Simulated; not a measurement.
# TlSbTe2: single-point calculation

System: TlSbTe2 (4 atoms in the cell).
Method: DFT, PBE, plane waves, PAW, Ueff = 20 eV on Te p, no spin polarisation.

The structure derives from an entry of the Crystallography Open Database. Some settings of this run were made unusual or wrong on purpose. Figures and captions count atoms from 1; the log counts them from 0 in places.

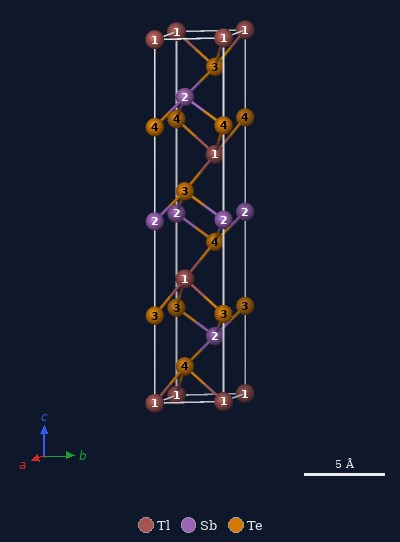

**Figure 1.** The input geometry (ball-and-stick view of the cell 3 times as large as that of the calculation, set on its symmetry axes, seen slightly off an axis; atoms are numbered from 1 in the order of the input). An atom can appear more than once, as a periodic image. Near neighbours in the periodic cell (some may lie outside the picture): Tl has 6 Te at 3.34 Å; Sb has 6 Te at 3.08 Å; Te has 3 Sb at 3.08 Å and 3 Tl at 3.34 Å.

**Outcome**

| quantity | value |
| --- | --- |
| outcome | converged |
| space group (tolerance 0.01 Å) | R-3m (166) |
| electrons treated | 60 |
| free energy | −31870.4695 eV |
| Fermi energy | 6.777 eV |
| pressure | 8.68 GPa |
| largest force (length of the vector) | 1.075 eV/Å |
| hardware | 4 threads of Arm Neoverse V1, 24 GiB of memory available, shared host |
| wall time | 4 s (CPU time 15 s) |
| peak memory | 0.62 GiB |

**What went wrong**

This input holds a deliberate fault: an enormous or negative U (`hamiltonian.hubbard`). Such a U drives the occupations to unphysical values. The program still converged, but the numbers can't be taken as results for the intended system.

**Input file**
```yaml
crystal:
  lattice:
    - [2.219959364964, 1.281694136952, 7.715553595968]
    - [-2.219959364964, 1.281694136952, 7.715553595968]
    - [-1.93195253028e-18, -2.563388273904, 7.715553595968]
  atoms:
    - { symbol: Tl, position: [-1.488840666343e-19, -1.488840666343e-19, -1.488840666343e-19] }
    - { symbol: Sb, position: [0.5, 0.5, 0.5] }
    - { symbol: Te, position: [0.2407808954368, 0.2407808954368, 0.2407808954368] }
    - { symbol: Te, position: [0.7592191045632, 0.7592191045632, 0.7592191045632] }
basis:
  ecutwfc: 420
  ecutrho_ratio: 4
kpoints:
  mp_grid: { grid: [6, 6, 6] }
hamiltonian:
  xc: pbe
  hubbard: { sites: [{ species: Te, l: p, u_eff: 20.0 }] }
scf:
  occupations: { method: gaussian, width: 0.05 }
  max_iter: 50
output:
  forces: true
  stress: true
```

Run as:
```bash
dft run input.yaml --threads 4 --pin off --max-ram 8192MiB --backend cpu --events-out ev --progress --plain --runs-dir out
```

**Log**
```
basis.fft_grid_basis auto: the FFT boxes are laid along the combinations [[1, 0, -1], [0, 1, -1], [0, 0, 1]] of the cell's own vectors, 4.440, 4.440 and 8.130 Å long. The dense box has 30×30×60 points. Along the cell's own vectors, as sized, it would have 60×60×60, 4.00 times as many. Of the 12 symmetry operations that the crystal satisfies within crystal.symmetry.tolerance (time reversal apart; of a slab, those that keep its plane) the dense box along the cell's own vectors carries 12, and the one as laid loses 8 of those. basis.fft_grid_basis: typed keeps the cell's own vectors: state it where this run's energies or levels are differenced outside the engine with another run's, or held beside a run that keeps those vectors.
Tl: projections on atomic orbitals take those of the free atom [Xe 4f14] 5d10 6s2 6p1, of charge +0.00 (hamiltonian.pseudopotentials.projection_atoms); the dataset's partial waves leave at most 3.0e-5 of an orbital's norm unspanned inside its sphere
Sb: projections on atomic orbitals take those of the free atom [Kr] 4d10 5s2 5p3, of charge +0.00 (hamiltonian.pseudopotentials.projection_atoms); the dataset's partial waves leave at most 3.6e-6 of an orbital's norm unspanned inside its sphere
Te: projections on atomic orbitals take those of the free atom [Kr] 4d10 5s2 5p4, of charge +0.00 (hamiltonian.pseudopotentials.projection_atoms); the dataset's partial waves leave at most 7.8e-6 of an orbital's norm unspanned inside its sphere
Engine: dft, aarch64-unknown-linux-gnu
Pseudopotentials: kind: paw
Pseudopotential: Tl, paw, valence charge 13, recommended cutoff 420 eV (normal), Tl.paw
Pseudopotential: Sb, paw, valence charge 15, recommended cutoff 420 eV (normal), Sb.paw
Pseudopotential: Te, paw, valence charge 16, recommended cutoff 420 eV (normal), Te.paw
Functional definition: PBE
  parameter kappa = 0.804
  parameter beta = 0.06672455060314922
  exchange = pbe_x(kappa = kappa, mu = beta*pi^2/3)
  correlation = pbe_c(beta = beta)
Crystal: 4 atoms, lattice volume = 131.719 Å³
Basis set: ecut = 420 eV, 2611 PW (Γ), FFT grids on a1−a3, a2−a3, a3, exchange–correlation on 60×60×120 points (8 copies of the dense FFT grid, shifted against one another)
Bands: 35, of which v1, the nominal top of the filled ones, is band 30 counted from 1 (29 counted from 0)
Symmetry: 12 space group operations
Space group: R-3m (ITA 166), of the structure as read, at distance tolerance 5.1e-5 Å
k-points: 32 of 216
Non-local potential: Tl, projectors of the file, l = 0: 2, l = 1: 2, l = 2: 2, l = 3: 1
Non-local potential: Sb, projectors of the file, l = 0: 2, l = 1: 2, l = 2: 2, l = 3: 2
Non-local potential: Te, projectors of the file, l = 0: 2, l = 1: 2, l = 2: 2, l = 3: 2
PAW form: soft (Blöchl's): semilocal exchange-correlation on the pseudo side does not see the compensation charge
PAW one-centre angular grid: Tl, 590 points (default); XC on 64 Gauss nodes
PAW one-centre angular grid: Sb, 590 points (default); XC on 64 Gauss nodes
PAW one-centre angular grid: Te, 590 points (default); XC on 64 Gauss nodes
Initial density: superposition of atomic densities (chi_scale 0.1, normalization cell, long waves of neutral atoms under a Hubbard term (reshape's long-wave potential 0.20 eV rms, cloud 2.84 Å wide))
Initial wavefunctions: pseudopotential atomic-orbital guess
Functional: x = pbe(κ = 0.804, μ = 0.2195149727645171), c = pbe(β = 0.06672455060314922)
SCF iter   1: F=—  HF=-31868.639235 eV  |F-HF|=—  |Δ(HF+E_count)|=         —  Δρ=4.03e-2  dr2=7.44e0  ethr=3.10e-3  ⟨swp⟩=7.5  Hψ=4716  notcnv=0
preconditioner: auto → Resta (q_TF=auto, 2.393 Å⁻¹)  ε∞=3.7  [insulator: Δε(μ)=1.991 eV  Ē_g=10.757 eV  σ=0.050 eV  W_gap=1.00  n_scr=28 (ndim 8)  ℏωp=17.7 eV  f_vac=0.005  D(μ)=0.00/eV (n_scr^D=0)  ε∞_Penn≈3.7]
SCF iter   2: F=—  HF=-31870.044374 eV  |F-HF|=—  |Δ(HF+E_count)|=    1.41e0  Δρ=2.84e-2  dr2=2.96e0  ethr=3.10e-3  ⟨swp⟩=3.7  Hψ=2139  notcnv=0  defer=32
SCF iter   3: F=—  HF=-31870.449719 eV  |F-HF|=—  |Δ(HF+E_count)|=   4.05e-1  Δρ=7.14e-3  dr2=1.14e-1  ethr=3.10e-3  ⟨swp⟩=4.4  Hψ=2140  notcnv=0  defer=32
SCF iter   4: F=—  HF=-31870.448103 eV  |F-HF|=—  |Δ(HF+E_count)|=   1.62e-3  Δρ=2.67e-3  dr2=1.06e-2  ethr=1.90e-4  ⟨swp⟩=3.0  Hψ=2341  notcnv=0  defer=32
SCF iter   5: F=—  HF=-31870.467092 eV  |F-HF|=—  |Δ(HF+E_count)|=   1.90e-2  Δρ=1.08e-3  dr2=2.49e-3  ethr=1.77e-5  ⟨swp⟩=2.0  Hψ=2185  notcnv=0  defer=32
SCF iter   6: F=—  HF=-31870.469455 eV  |F-HF|=—  |Δ(HF+E_count)|=   2.36e-3  Δρ=3.26e-4  dr2=4.20e-4  ethr=4.16e-6  ⟨swp⟩=2.0  Hψ=1837  notcnv=0  defer=32
SCF iter   7: F=—  HF=-31870.469528 eV  |F-HF|=—  |Δ(HF+E_count)|=   7.32e-5  Δρ=1.16e-4  dr2=4.14e-5  ethr=7.00e-7  ⟨swp⟩=2.0  Hψ=1697  notcnv=0  defer=32
SCF iter   8: F=—  HF=-31870.469537 eV  |F-HF|=—  |Δ(HF+E_count)|=   9.38e-6  Δρ=1.90e-5  dr2=1.49e-6  ethr=6.89e-8  ⟨swp⟩=2.0  Hψ=1565  notcnv=0  defer=32
SCF iter   9: F=-31870.469539 eV  HF=-31870.469539 eV  |F-HF|=2.05e-8  |Δ(HF+E_count)|=   1.83e-6  Δρ=4.83e-6  dr2=7.27e-8  ethr=1.67e-10  ⟨swp⟩=4.0  Hψ=4490  notcnv=0
SCF 1 converged in 9 iterations: F = -31870.469539 eV  dr2 = 7.27e-8
  greatest PAW one-centre occupation: 0.998 electrons in one spin orbital (limit 2), on the Te atom at site 3 (counted from 0), in its partial waves of l = 2
```

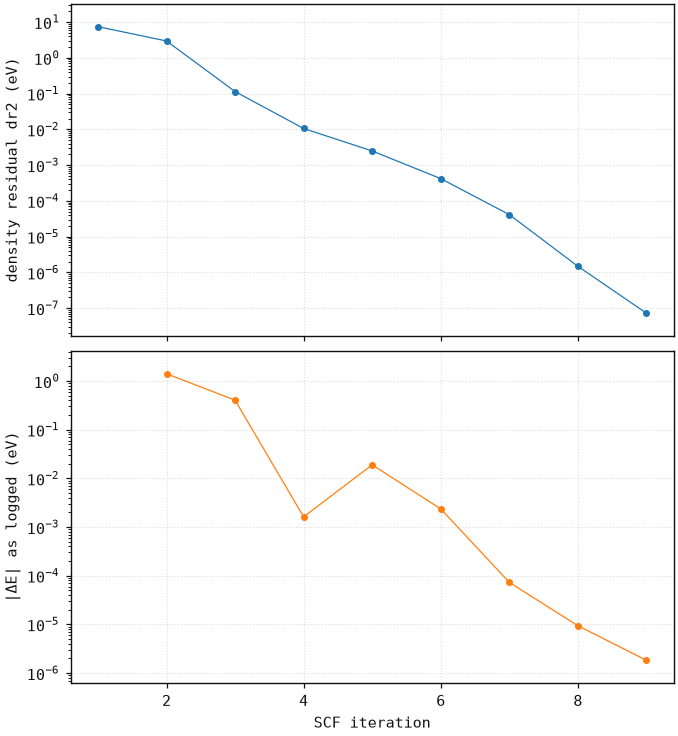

**Figure 2.** Convergence of the self-consistent field: density residual dr2 and size of the energy change against the SCF iteration. The residual falls at every step.

```
SCF converged after 9 iterations
Free energy (F): -31870.469539 eV
Harris-Foulkes:  -31870.469539 eV  (|F-HF|=2.05e-8)
Internal energy: -31870.469539 eV  (E = F + TS)
E sigma→0 (E₀):  -31870.469539 eV
Fermi energy:    6.777403 eV
--- Per-component energies (eV) ---
  E_band       = -765.722422
  E_kinetic    = 910.967912
  E_local      = -5282.956262  (includes V_loc(G=0)·N_el)
  E_nonlocal   = 59.659626
  E_hartree    = 2801.732398
  E_xc         = -622.159330
  E_vxc        = -451.781155  (∫ρ·V_xc dr)
  E_hubbard    = 11.681610  (on-site DFT+U / exact-exchange correction)
  E_vhub       = -83.516589  (the Hubbard potential's part of the band-sum identity)
  E_paw        = -24061.390252  (= ΣΔE_a)
  E_vpaw       = -1521.565340  (= ΣTr[D̂ρ^β])
  E_aug_tail   = -0.000353  (compensation charges beyond the density's cutoff)
  E_ewald      = -5688.004889
  E_smearing   = -0.000000  (= −TS)
  E_closure    = -0.000000  (closes the sum)
  Σ components = -31870.469539   (vs F -31870.469539, Δ=0.00e0)
--- Forces (eV/Å), atoms counted from 1 ---
  atom   1  Tl     0.00000000     0.00000000    -0.00000000
  atom   2  Sb     0.00000000     0.00000000    -0.00000000
  atom   3  Te     0.00000000     0.00000000    -1.07494216
  atom   4  Te    -0.00000000    -0.00000000     1.07494216
  max |Σ_I F_I| component: 2.22e-16 eV/Å
--- Stress (GPa, compression-positive) ---
        8.243304       0.000000      -0.000000
        0.000000       8.243304       0.000000
       -0.000000       0.000000       9.558837
  P = ⅓ Tr σ = 8.6818 GPa (86.818 kbar)
Occupation matrices written to [file]
```
